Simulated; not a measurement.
Input

```
crystal:
  lattice:
    - [2.8729293957, 1.6586865599, 3.7581484986]
    - [-2.8729293957, 1.6586865599, 3.7581484986]
    - [0.0, -3.3173731199, 3.7581484986]
  atoms:
    - { symbol: B, position: [0.1844198926, 0.7162776812, 0.1844198926] }
    - { symbol: B, position: [0.1844198926, 0.1844198926, 0.7162776812] }
    - { symbol: B, position: [0.7162776812, 0.1844198926, 0.1844198926] }
    - { symbol: B, position: [0.2837223188, 0.8155801074, 0.8155801074] }
    - { symbol: B, position: [0.8155801074, 0.2837223188, 0.8155801074] }
    - { symbol: B, position: [0.8155801074, 0.8155801074, 0.2837223188] }
    - { symbol: B, position: [0.0147145577, 0.3266971287, 0.0147145577] }
    - { symbol: B, position: [0.0147145577, 0.0147145577, 0.3266971287] }
    - { symbol: B, position: [0.3266971287, 0.0147145577, 0.0147145577] }
    - { symbol: B, position: [0.6733028713, 0.9852854423, 0.9852854423] }
    - { symbol: B, position: [0.9852854423, 0.6733028713, 0.9852854423] }
    - { symbol: B, position: [0.9852854423, 0.9852854423, 0.6733028713] }
    - { symbol: P, position: [0.4049086722, 0.4049086722, 0.4049086722] }
    - { symbol: P, position: [0.5950913278, 0.5950913278, 0.5950913278] }
basis:
  ecutwfc: 500
kpoints:
  mp_grid: { grid: [6, 6, 6] }
hamiltonian:
  xc: r2scan
scf:
  occupations: { method: gaussian, width: 0.02 }
output:
  forces: true
  stress: true
  eigenvalues: true
  write_density: true
  write_potential: true
  elf: true
  volumetric_format: npy
relax:
  adjacent_minimum: "off"
  f_tol: 0.01
  max_steps: 30
  cell: { stress_tol: 0.1, fix: [volume] }
```

Command:

```sh
dft run input.yaml --threads 4 --pin off --max-ram 10240MiB --backend cpu --events-out ev --progress --plain --runs-dir out
```

Below, planes, directions and counts refer to the conventional cell (a = 5.75 Å, b = 5.75 Å, c = 11.25 Å, α = 90.00°, β = 90.00°, γ = 120.00°).

The fields are those of the run's last geometry, not of the input's.

Space group R-3m; a structure from a database of computed crystals, not necessarily the ambient phase; changed on purpose from its base cell (volume × 0.88, shape and atoms relaxed); computed pressure about 33 GPa in this cell.

Method: DFT r2SCAN, scalar-relativistic, plane waves, PAW.

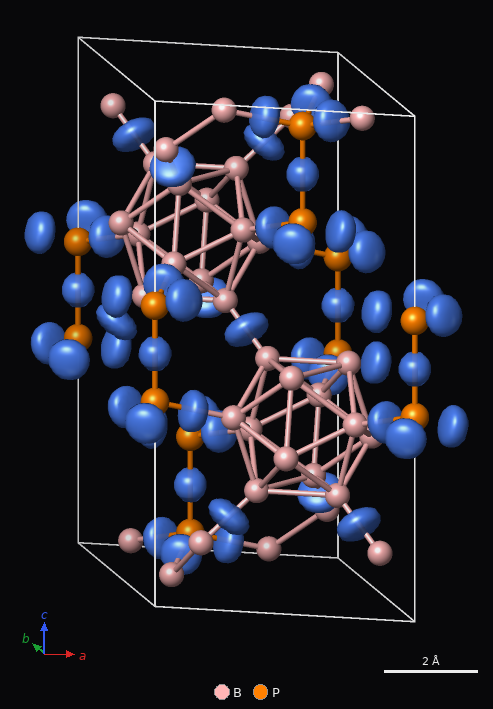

B6P. Isosurface of the electron localisation function at 0.9 (blue), seen slightly off an axis. Only the valence region is drawn (cores and ρ < 0.01 e/Å³ removed). Sticks mark near contacts.

In a PAW calculation such maps are meaningful between the atoms, not at the nuclei.

Identify the bonds, lone pairs and shells in this picture.

At this value the surface marks out nine regions between bonded B–B atoms (shared pairs), 18 regions between bonded B–P atoms (shared pairs) and three regions between bonded P–P atoms (shared pairs), counted in one cell of 42 atoms. Regions shared between cells count once.

Values along the shortest contacts:
B–B (1.65 Å): the ELF peaks at about 1 between the atoms. B–P (1.83 Å): the ELF peaks at about 0.95 between the atoms.

Run time: the r2SCAN fixed-volume relaxation behind this (14 atoms in its input) took 23 s on 4 threads of Intel Xeon at 2.7 GHz, with a peak memory of 0.8 GiB. The host was shared, and the program was a development build.
